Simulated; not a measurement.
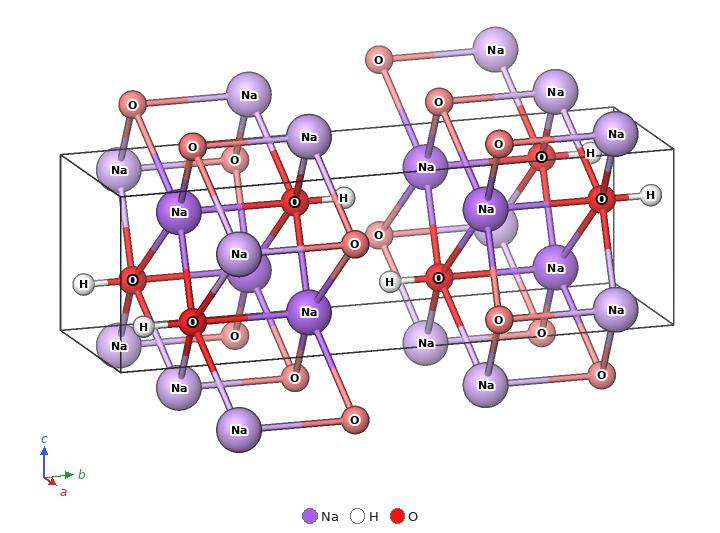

A ball-and-stick rendering, viewed slightly off an axis. The outline marks the conventional unit cell. Every bond is drawn to its end, so some atoms lie outside the box, in fainter colours.

NaHO, space group Cmcm (No. 63), a = 3.367 Å, b = 10.852 Å, c = 3.356 Å, α = 90.00°, β = 90.00°, γ = 90.00°. Origin of the cell: a structure listed in the Materials Project. Earlier steps of the study, as a rule a relaxation of our own, may have changed the cell and positions, so they can lie some per cent off the listed ones. It was run through an electronic-structure code as a DFT input.

This one geometry was computed with an electronic-structure code (DFT, plane waves, PAW) at three levels of theory: PBE, HSE06 and r2SCAN.

### Which level gives the highest pressure at this volume, and what does that say about its equilibrium volume?

Highest: PBE (3.6 GPa), which points to the largest equilibrium volume. Lowest, with the smallest volume: r2SCAN (0.6 GPa). Levels within 0.5 GPa of each other can't be told apart.

### How does the band gap change with the level of theory?

PBE: a gap of 3.19 eV, direct; r2SCAN: a gap of 3.79 eV, direct; HSE06: a gap of 4.91 eV, direct.

### Collect the results in a table.

| level | cutoff (eV) | k-mesh of the run's cell | gap (eV) | pressure (GPa) |
| --- | --- | --- | --- | --- |
| PBE | 420 | 8×8×8 | 3.19 | 3.6 |
| HSE06 | 420 | 4×4×4 | 4.91 | 1.2 |
| r2SCAN | 500 | 8×8×8 | 3.79 | 0.6 |

Gaps are taken on the k-mesh, the band path or extra points of each run.

Wall time of the runs with 6 atoms in the input: PBE single point, 1.4 s; r2SCAN single point, 3.3 s; HSE06 single point, 19 s. They ran on 4 threads of Intel Xeon 6975P-C (Granite Rapids). Launch command: `dft run input.yaml --threads 4 --pin off --max-ram 4608MiB --backend cpu --events-out ev --progress --plain --runs-dir out`. Each time covers all that its run computed. The hosts were shared with other jobs. The program was a development build.
